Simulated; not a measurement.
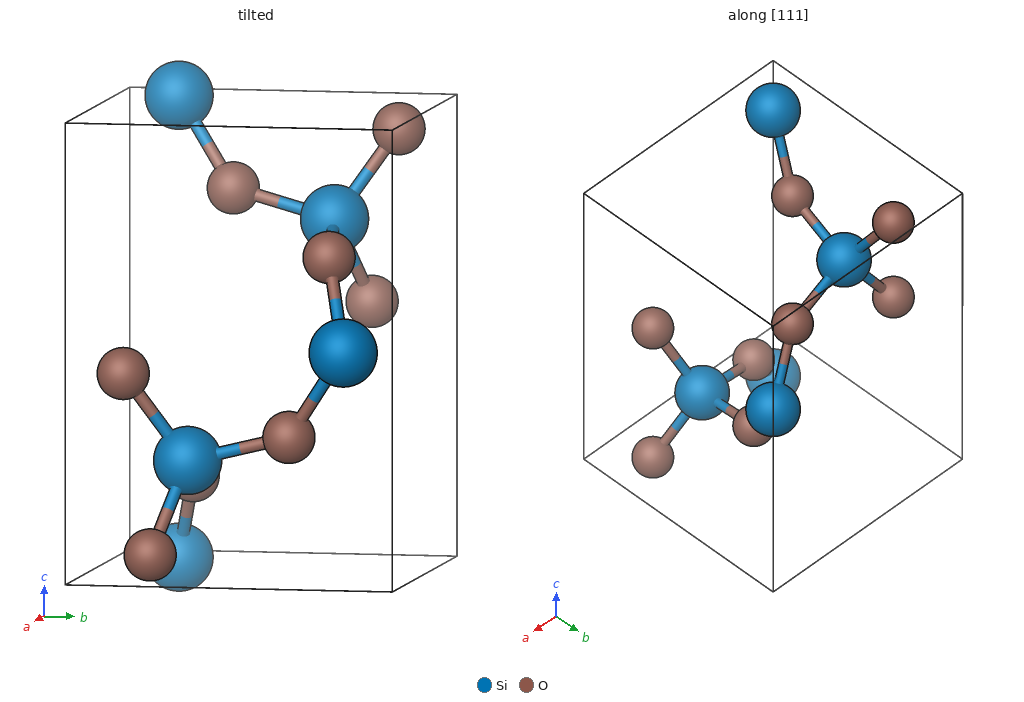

Structure drawing (ball-and-stick), viewed slightly off an axis and along [111]. Lines trace the edges of the conventional unit cell.

Write a short crystallographic description.

- Its composition is SiO₂.
- The atoms follow space group P4_32_12 (No. 96); the Bravais lattice is primitive tetragonal.
- There are 12 atoms in the cell: 4 Si, 8 O.
- Si is coordinated by four O in a tetrahedral arrangement. The coordination shell of O holds two Si in a bent arrangement.
- The bonds build a three-dimensional framework.

The structure comes from a structure listed in the Materials Project. The cell was then strained or its atoms displaced on purpose. The program was used for an electronic-structure calculation on it.

Time and hardware: the run behind this (12 atoms in its input, 3 SCF iterations) took 46 s of wall time on 2 threads of Arm Neoverse V1, with a peak memory of 0.44 GiB. The host was shared with other jobs. The program was a development build.
